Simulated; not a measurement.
EuAg2: single-point calculation

- system: EuAg2 (Imma, 6 atoms in the cell)
- method: DFT, PBE, plane waves, PAW, Ueff = 7 eV on Eu f, spin-polarised

The structure derives from an entry of the Crystallography Open Database. Some settings of this run were made unusual or wrong on purpose. Figures and captions count atoms from 1; the log counts them from 0 in places.

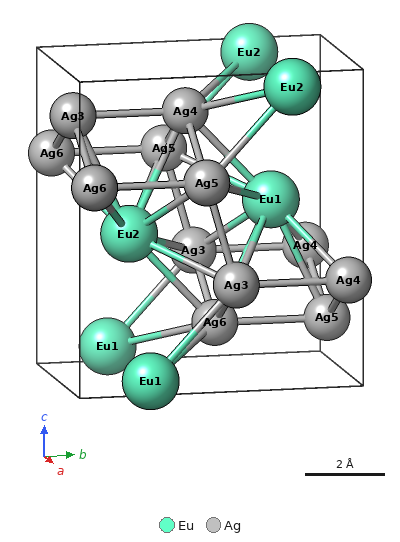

Fig. 1: The structure (ball-and-stick view of the cell 2 times as large as that of the calculation, set on its symmetry axes, seen slightly off an axis; atoms are numbered from 1 in the order of the input).

## Input file
```yaml
crystal:
  lattice:
    - [-2.402801939657, 3.695455654425, 4.090352794688]
    - [2.402801939657, -3.695455654425, 4.090352794688]
    - [2.402801939657, 3.695455654425, -4.090352794688]
  atoms:
    - { symbol: Eu, position: [0.2945022165825, 0.04450221658253, 0.25], spin: 7.0 }
    - { symbol: Eu, position: [0.7054977834175, 0.9554977834175, 0.75], spin: 7.0 }
    - { symbol: Ag, position: [0.8886932822083, 0.3365750953514, 0.5521181868568] }
    - { symbol: Ag, position: [0.2844569084946, 0.3365750953514, 0.9478818131432] }
    - { symbol: Ag, position: [0.1113067177917, 0.6634249046486, 0.4478818131432] }
    - { symbol: Ag, position: [0.7155430915054, 0.6634249046486, 0.05211818685684] }
basis:
  ecutwfc: "50 eV"
  ecutrho_ratio: 4
kpoints:
  mp_grid: { grid: [6, 6, 6] }
hamiltonian:
  xc: pbe
  hubbard: { sites: [{ species: Eu, l: f, u_eff: 7.0 }] }
scf:
  occupations: { method: gaussian, width: 0.05 }
  max_iter: 75
output:
  forces: true
  stress: true
magnetization:
  spin_polarized: true
```

Run on 8 threads of Arm Neoverse V1, 24 GiB of memory available, shared host.

Command:
```bash
dft run input.yaml --threads 8 --pin off --max-ram 15360MiB --backend cpu --events-out ev --progress --plain --runs-dir out
```

## The program's output
```
Warning: basis.ecutwfc = 50 eV is below the records' recommended 420 eV, and the density's cutoff is lower with it unless basis.ecutrho_ratio is high enough to keep the records' density cutoff: compare with a run at a higher cutoff
Warning: basis.ecutrho_ratio = 4 (ecutrho = 200 eV) is below the records' recommended 1680 eV
Eu: projections on atomic orbitals take those of the free atom [Kr 4d10] 4f7 5s2 5p6 5d0 6s2, of charge +0.00 (hamiltonian.pseudopotentials.projection_atoms); the dataset's partial waves leave at most 1.0e-3 of an orbital's norm unspanned inside its sphere
Ag: projections on atomic orbitals take those of the free atom [Ar 3d10] 4s2 4p6 4d10 5s1, of charge +0.00 (hamiltonian.pseudopotentials.projection_atoms); the dataset's partial waves leave at most 1.2e-5 of an orbital's norm unspanned inside its sphere
Engine: dft, aarch64-unknown-linux-gnu
Pseudopotentials: kind: paw
Pseudopotential: Eu, paw, valence charge 17, recommended cutoff 420 eV (normal), Eu.paw
Pseudopotential: Ag, paw, valence charge 19, recommended cutoff 420 eV (normal), Ag.paw
Functional definition: PBE
  parameter kappa = 0.804
  parameter beta = 0.06672455060314922
  exchange = pbe_x(kappa = kappa, mu = beta*pi^2/3)
  correlation = pbe_c(beta = beta)
Crystal: 6 atoms, lattice volume = 145.280 Å³
Basis set: ecut = 50 eV, 123 PW (Γ), exchange–correlation on 30×30×30 points (8 copies of the dense FFT grid, shifted against one another)
Bands: 75, of which v1, the nominal top of the filled ones, is band 55 counted from 1 (54 counted from 0)
Symmetry: 8 space group operations
Space group: Imma (ITA 74), of the structure as read, at distance tolerance 5.3e-5 Å
Magnetic group: BNS 74.554 (UNI 652), of the structure as read, at distance tolerance 5.3e-5 Å
k-points: 46 of 216
Non-local potential: Eu, projectors of the file, l = 0: 3, l = 1: 2, l = 2: 2, l = 3: 3
Non-local potential: Ag, projectors of the file, l = 0: 3, l = 1: 2, l = 2: 2, l = 3: 1
PAW form: soft (Blöchl's): semilocal exchange-correlation on the pseudo side does not see the compensation charge
PAW one-centre angular grid: Eu, 590 points (default); XC on 64 Gauss nodes
PAW one-centre angular grid: Ag, 590 points (default); XC on 64 Gauss nodes
Initial density: superposition of atomic densities (chi_scale 0.1, normalization cell)
Initial wavefunctions: pseudopotential atomic-orbital guess
Functional: x = pbe(κ = 0.804, μ = 0.2195149727645171), c = pbe(β = 0.06672455060314922)
SCF iter   1: F=—  HF=-45988.986387 eV  |F-HF|=—  |Δ(HF+E_count)|=         —  Δρ=1.08e0 (↑1.08e0 ↓7.69e-1)  dr2=4.40e3  dr2_m=1.81e2  M=0.791 μB ∫|m|=0.838 μB  β_m=0.30  ethr=3.10e-3  ⟨swp⟩=1.0  Hψ=10734  notcnv=0
preconditioner: auto → Kerker (q_TF=auto, 2.605 Å⁻¹)  [metal: Δε(μ)=0.021 eV  Ē_g=13.419 eV  σ=0.050 eV  W_gap=0.23  n_scr=40 (ndim 8)  ℏωp=26.5 eV  f_vac=0.114  D(μ)=3.62/eV (n_scr^D=16)]
spin=Collinear: Kerker preconditioning applied to the charge; magnetization (m = ρ↑ − ρ↓) channel mixes plain (no charge-response kernel on spin).
Starting moments: Σ|m| = 14 μB on 2 of 6 sites
SCF iter   1: F=—  HF=-45998.110562 eV  |F-HF|=—  |Δ(HF+E_count)|=         —  Δρ=9.58e-1 (↑9.58e-1 ↓7.96e-1)  dr2=4.40e3  dr2_m=4.95e1  M=1.655 μB ∫|m|=1.723 μB  β_m=0.30  ethr=3.10e-3  ⟨swp⟩=1.0  Hψ=10734  notcnv=0
preconditioner: auto → Kerker (q_TF=auto, 2.605 Å⁻¹)  [metal: Δε(μ)=0.001 eV  Ē_g=13.409 eV  σ=0.050 eV  W_gap=0.01  n_scr=40 (ndim 8)  ℏωp=26.5 eV  f_vac=0.114  D(μ)=6.57/eV (n_scr^D=58)]
spin=Collinear: Kerker preconditioning applied to the charge; magnetization (m = ρ↑ − ρ↓) channel mixes plain (no charge-response kernel on spin).
SCF iter   2: F=—  HF=-44928.755019 eV  |F-HF|=—  |Δ(HF+E_count)|=    1.07e3  Δρ=7.68e-1 (↑7.68e-1 ↓6.53e-1)  dr2=3.02e3  dr2_m=2.46e1  M=0.863 μB ∫|m|=0.870 μB  β_m=0.30  ethr=3.10e-3  ⟨swp⟩=2.2  Hψ=13694  notcnv=0  defer=947
SCF iter   3: F=—  HF=-42299.407326 eV  |F-HF|=—  |Δ(HF+E_count)|=    2.63e3  Δρ=1.41e-1 (↑1.41e-1 ↓1.26e-1)  dr2=6.14e1  dr2_m=1.94e0  M=0.711 μB ∫|m|=0.727 μB  β_m=0.30  ethr=3.10e-3  ⟨swp⟩=4.2  Hψ=20539  notcnv=0  defer=1029
SCF iter   4: F=—  HF=-42371.785094 eV  |F-HF|=—  |Δ(HF+E_count)|=    7.24e1  Δρ=1.14e-1 (↑1.14e-1 ↓1.03e-1)  dr2=3.63e1  dr2_m=8.65e-1  M=0.702 μB ∫|m|=0.707 μB  β_m=0.30  ethr=3.10e-3  ⟨swp⟩=2.0  Hψ=10775  notcnv=0  defer=1028
SCF iter   5: F=—  HF=-42466.258108 eV  |F-HF|=—  |Δ(HF+E_count)|=    9.45e1  Δρ=2.23e-2 (↑2.23e-2 ↓1.98e-2)  dr2=1.06e0  dr2_m=3.43e-1  M=0.622 μB ∫|m|=0.627 μB  β_m=0.30  ethr=3.10e-3  ⟨swp⟩=3.0  Hψ=10969  notcnv=0  defer=1034
SCF iter   6: F=—  HF=-42473.048650 eV  |F-HF|=—  |Δ(HF+E_count)|=    6.79e0  Δρ=1.59e-2 (↑1.59e-2 ↓1.50e-2)  dr2=5.61e-1  dr2_m=1.73e-1  M=0.535 μB ∫|m|=0.538 μB  β_m=0.30  ethr=9.66e-4  ⟨swp⟩=1.3  Hψ=8040  notcnv=0  defer=1034
Mixer restart at iter 6: flushing history
spin-set hold released at iteration 6 (site moments contracting): the magnetisation degrees of freedom join the quasi-Newton model from the next iteration; the mixer history was flushed
SCF iter   7: F=—  HF=-42476.465177 eV  |F-HF|=—  |Δ(HF+E_count)|=    3.42e0  Δρ=1.19e-2 (↑1.19e-2 ↓1.11e-2)  dr2=3.70e-1  dr2_m=8.92e-2  M=0.453 μB ∫|m|=0.454 μB  β_m=0.65  ethr=5.10e-4  ⟨swp⟩=1.1  Hψ=5961  notcnv=0  defer=1035
SCF iter   8: F=—  HF=-42479.682620 eV  |F-HF|=—  |Δ(HF+E_count)|=    3.22e0  Δρ=2.34e-3 (↑2.34e-3 ↓2.20e-3)  dr2=5.79e-2  dr2_m=9.52e-4  M=0.186 μB ∫|m|=0.186 μB  β_m=0.82  ethr=3.37e-4  ⟨swp⟩=2.2  Hψ=7653  notcnv=0  defer=1037
SCF iter   9: F=—  HF=-42479.681745 eV  |F-HF|=—  |Δ(HF+E_count)|=   8.74e-4  Δρ=1.26e-3 (↑1.26e-3 ↓1.22e-3)  dr2=1.91e-2  dr2_m=2.92e-4  M=0.108 μB ∫|m|=0.108 μB  β_m=0.91  ethr=5.26e-5  ⟨swp⟩=1.0  Hψ=7206  notcnv=0  defer=1037
SCF iter  10: F=—  HF=-42479.681260 eV  |F-HF|=—  |Δ(HF+E_count)|=   4.86e-4  Δρ=2.24e-4 (↑2.24e-4 ↓2.06e-4)  dr2=2.23e-4  dr2_m=1.22e-5  M=0.011 μB ∫|m|=0.016 μB  β_m=0.96  ethr=1.73e-5  ⟨swp⟩=2.0  Hψ=8043  notcnv=0  defer=1037
SCF iter  11: F=—  HF=-42479.681203 eV  |F-HF|=—  |Δ(HF+E_count)|=   5.66e-5  Δρ=5.57e-5 (↑4.97e-5 ↓5.57e-5)  dr2=1.38e-5  dr2_m=1.49e-6  M=0.005 μB ∫|m|=0.006 μB  β_m=0.98  ethr=2.03e-7  ⟨swp⟩=1.9  Hψ=8202  notcnv=0  defer=1035
SCF iter  12: F=—  HF=-42479.681206 eV  |F-HF|=—  |Δ(HF+E_count)|=   2.32e-6  Δρ=1.61e-5 (↑1.40e-5 ↓1.61e-5)  dr2=6.69e-7  dr2_m=2.04e-7  M=0.002 μB ∫|m|=0.002 μB  β_m=0.99  ethr=1.25e-8  ⟨swp⟩=2.0  Hψ=8814  notcnv=0  defer=1035
iter 13 did not close the SCF: its close was put off for a magnetic moment that had not settled (scf_convergence_deferred on its scf_iter line)
SCF iter  13: F=-42479.681206 eV  HF=-42479.681206 eV  |F-HF|=2.29e-8  |Δ(HF+E_count)|=   5.48e-7  Δρ=5.55e-6 (↑5.36e-6 ↓5.55e-6)  dr2=4.72e-8  dr2_m=3.31e-8  M=0.001 μB ∫|m|=0.001 μB  β_m=0.99  ethr=9.09e-11  ⟨swp⟩=3.8  Hψ=16083  notcnv=0
iter 14 did not close the SCF: its close was put off for a magnetic moment that had not settled (scf_convergence_deferred on its scf_iter line)
SCF iter  14: F=-42479.681206 eV  HF=-42479.681206 eV  |F-HF|=2.36e-9  |Δ(HF+E_count)|=   1.16e-7  Δρ=1.36e-6 (↑1.29e-6 ↓1.36e-6)  dr2=1.63e-9  dr2_m=1.97e-9  M=0.000 μB ∫|m|=0.000 μB  β_m=1.00  ethr=4.29e-11  ⟨swp⟩=1.2  Hψ=16559  notcnv=0
iter 15 did not close the SCF: its close was put off for a magnetic moment that had not settled (scf_convergence_deferred on its scf_iter line)
SCF iter  15: F=-42479.681206 eV  HF=-42479.681206 eV  |F-HF|=1.31e-10  |Δ(HF+E_count)|=   7.20e-9  Δρ=3.97e-7 (↑3.97e-7 ↓3.58e-7)  dr2=2.05e-10  dr2_m=1.56e-10  M=0.000 μB ∫|m|=0.000 μB  β_m=1.00  ethr=1.48e-12  ⟨swp⟩=1.0  Hψ=16634  notcnv=0
SCF iter  16: F=-42479.681206 eV  HF=-42479.681206 eV  |F-HF|=1.46e-11  |Δ(HF+E_count)|=  5.60e-10  Δρ=7.82e-8 (↑7.82e-8 ↓6.57e-8)  dr2=1.77e-11  dr2_m=5.34e-12  M=0.000 μB ∫|m|=0.000 μB  ethr=1.00e-12  ⟨swp⟩=1.0  Hψ=16383  notcnv=0
SCF 1 converged in 16 iterations: F = -42479.681206 eV  dr2 = 1.77e-11
  greatest PAW one-centre occupation: 1.626 electrons in one spin orbital (limit 2), on the Ag atom at site 5 (counted from 0), in its partial waves of l = 1
```

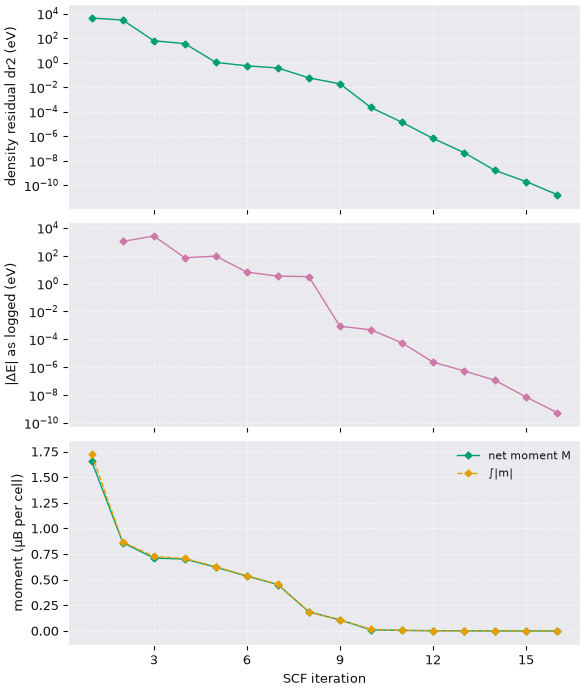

Fig. 2: Convergence of the self-consistent field: density residual dr2, size of the energy change and magnetic moment against the SCF iteration. The residual falls at every step. The net moment goes from 1.7 to 0.0 μB per cell, and ∫|m| falls to zero.

```
WARN: the starting moments were not kept: the SCF closed with an absolute magnetisation of 1.3e-5 μB, where they sum to 14 μB in size (2 sites). That is at most 0.1 of that sum. Measured as dr2_m measures the in/out step, that magnetisation stands 1.3e-11 eV from none, at or under the dr2_threshold of 1.0e-7 eV: it is no larger than a step whose dr2_m would equal this threshold. The system may hold no moment; this SCF shows only that its start led to no more than that. To try another start: raise the starting moments (crystal.atoms[].spin, magnetization.per_species, magnetization.initial_magnetization, or on a non-collinear deck that types none of these the spinor_matrix: blocks that start its atoms; where the total moment is fixed, keep their sum and leave initial_magnetization as it is; typed ones take the place of any that the run laid by itself, positive ones on a crystal's lanthanoids without a Hubbard term where scf.initial_density.shell_occupations: [] is typed) or, if the notice of its spin-set hold's release reads "site moments contracting" or "site moments show no strong build", lengthen the hold (scf.mixing.spin_hold: { on: { confirm: 4 } }). Each may lead to a state that holds a moment. A second SCF, from the converged charge density, with the starting moments and any scf.initial_density.shell_occupations laid on it anew, would have followed, and was not run: the deck does not ask for one (magnetization.retry_lost_moments is false, the default). To let it run, set magnetization.retry_lost_moments: true and run the deck again, where that key's refused combinations let it; where memory then withholds it, that run's warning says so.
SCF converged after 17 iterations (1 of them in the search for the orbital order of the open f shells)
Magnetization: 0.0000 μB (55.0000 up, 55.0000 down)
Absolute magnetization: 0.0000 μB (∫|ρ↑−ρ↓|, with the PAW one-centre terms)
Spin contamination: 0.0000 ħ² per cell (⟨S²⟩ above its minimum at these occupations)
Per-site moments (μB) at R_I (Å): [(3.265514955560715e-6, 1.349008870470566), (3.265514955526445e-6, 1.3490088704705658), (1.255858535916959e-7, 1.1478369156646548), (1.2558585379182188e-7, 1.1478369156646548), (1.255858539680293e-7, 1.1478369156646548), (1.2558585369783576e-7, 1.1478369156646548)]
Free energy (F): -42479.681206 eV
Harris-Foulkes:  -42479.681206 eV  (|F-HF|=1.46e-11)
Internal energy: -42479.674329 eV  (E = F + TS)
E sigma→0 (E₀):  -42479.677768 eV
Entropy (-TS):   -0.006877 eV (-1.146 meV/atom)
Fermi energy:    28.149219 eV
--- Per-component energies (eV) ---
  E_band       = -1394.019819
  E_kinetic    = 2705.273234
  E_local      = -3051.919934  (includes V_loc(G=0)·N_el)
  E_nonlocal   = -497.323860
  E_hartree    = 650.568962
  E_xc         = -1338.597046
  E_vxc        = -1682.947273  (∫ρ·V_xc dr)
  E_hubbard    = 0.103922  (on-site DFT+U / exact-exchange correction)
  E_vhub       = 0.103811  (the Hubbard potential's part of the band-sum identity)
  E_paw        = -26688.413167  (= ΣΔE_a)
  E_vpaw       = -168.477744  (= ΣTr[D̂ρ^β])
  E_aug_tail   = 0.134075  (compensation charges beyond the density's cutoff)
  E_ewald      = -14259.500516
  E_smearing   = -0.006877  (= −TS)
  E_closure    = 0.000000  (closes the sum)
  Σ components = -42479.681206   (vs F -42479.681206, Δ=0.00e0)
--- Forces (eV/Å), atoms counted from 1 ---
  atom   1  Eu    -0.00000000    -0.00000000    -6.17264012
  atom   2  Eu     0.00000000     0.00000000     6.17264012
  atom   3  Ag    -0.00000000     7.53742810    -0.15428284
  atom   4  Ag    -0.00000000    -7.53742810    -0.15428284
  atom   5  Ag     0.00000000    -7.53742810     0.15428284
  atom   6  Ag     0.00000000     7.53742810     0.15428284
  max |Σ_I F_I| component: 0.00e0 eV/Å
--- Stress (GPa, compression-positive) ---
    -4443.849424       0.000000       0.000000
        0.000000   -4503.078095      -0.000000
        0.000000      -0.000000   -4445.784792
  P = ⅓ Tr σ = -4464.2374 GPa (-44642.374 kbar)
Occupation matrices written to [file]
```

## Outcome

- outcome: converged
- space group (tolerance 0.01 Å): Imma (74)
- electrons treated: 110
- free energy: −42479.6812 eV
- Fermi energy: 28.149 eV
- net moment of the cell: 0.00 μB
- integrated absolute moment: 0.00 μB
- pressure: −4464.24 GPa
- largest force (length of the vector): 7.539 eV/Å
- wall time: 3 s (CPU time 19 s)
- peak memory: 0.46 GiB

A setting was made wrong on purpose: a cutoff far too low (`basis.ecutwfc`). The plane-wave basis is far from complete, so energies, forces and above all the stress are wrong. The run converged all the same; its numbers are those of the faulty input and shouldn't be used. Notes on the run: the cutoff is below the recommended one; starting moments were lost or changed.
